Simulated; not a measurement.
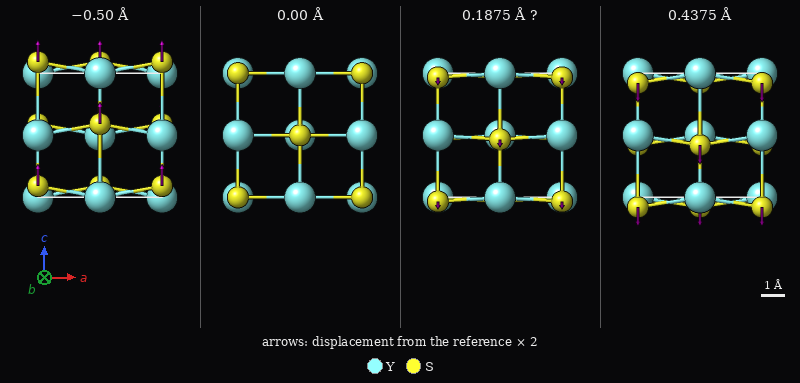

A scan of crystalline YS (Fm-3m): the whole S sublattice is shifted rigidly, towards the nearest copy of atom 1 (Y) at 2.744 Å, all else fixed. A ball-and-stick model of the conventional cell (4 times the calculation's cell), seen along the b axis. Purple arrows: displacements from the reference. Lengths and directions refer to the drawn axes.

Level of theory: DFT r2SCAN, scalar-relativistic, plane waves, PAW. Settings: plane-wave cutoff 500 eV; k-point mesh 16 × 16 × 16; occupations gaussian; smearing width 0.15 eV; no spin polarisation. Energies (free energies at the smearing named) are counted from the cell as listed in its source, which wasn't relaxed.

```json
{"displacement (Å)": "−0.5000", "E − E(ref) (meV/cell)": "1242"}
{"displacement (Å)": "−0.2500", "E − E(ref) (meV/cell)": "261"}
{"displacement (Å)": "0.0000", "E − E(ref) (meV/cell)": "0"}
{"displacement (Å)": "0.0625", "E − E(ref) (meV/cell)": "16"}
{"displacement (Å)": "0.1250", "E − E(ref) (meV/cell)": "63"}
{"displacement (Å)": "0.1875", "E − E(ref) (meV/cell)": "?"}
{"displacement (Å)": "0.3125", "E − E(ref) (meV/cell)": "422"}
{"displacement (Å)": "0.3750", "E − E(ref) (meV/cell)": "633"}
{"displacement (Å)": "0.4375", "E − E(ref) (meV/cell)": "903"}
```

**Estimate the missing energy from the other rows, and compare with the calculation.**

A straight line between the two neighbours gives 183 meV/cell. A cubic through the four nearest rows (0.0625, 0.1250, 0.3125, 0.3750) gives, with Lagrange weights, (−0.3000)(16) + (1.0000)(63) + (0.5000)(422) + (−0.2000)(633) = 143 meV/cell. The calculation gives 143 meV/cell, so the cubic is right to the digits shown and the straight line 40 meV/cell too high, as the curve bends upwards here.

The whole profile:

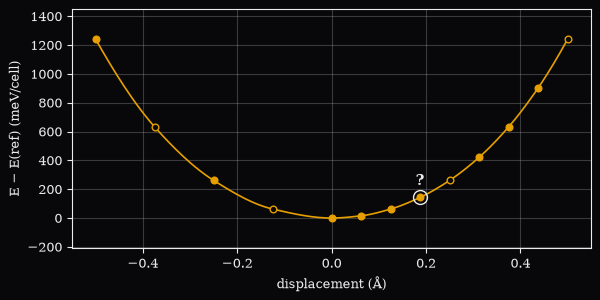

Time and hardware: 9 of the runs behind this (r2SCAN single point; inputs of 2 atoms) took 10 to 38 s of wall time each (median 36 s), on one thread of Arm Neoverse V1. Launch command: `dft run input.yaml --threads 1 --pin off --max-ram 2560MiB --backend cpu --events-out ev --progress --plain --runs-dir out`. The hosts were shared, so the times are rough. The program was a development build.
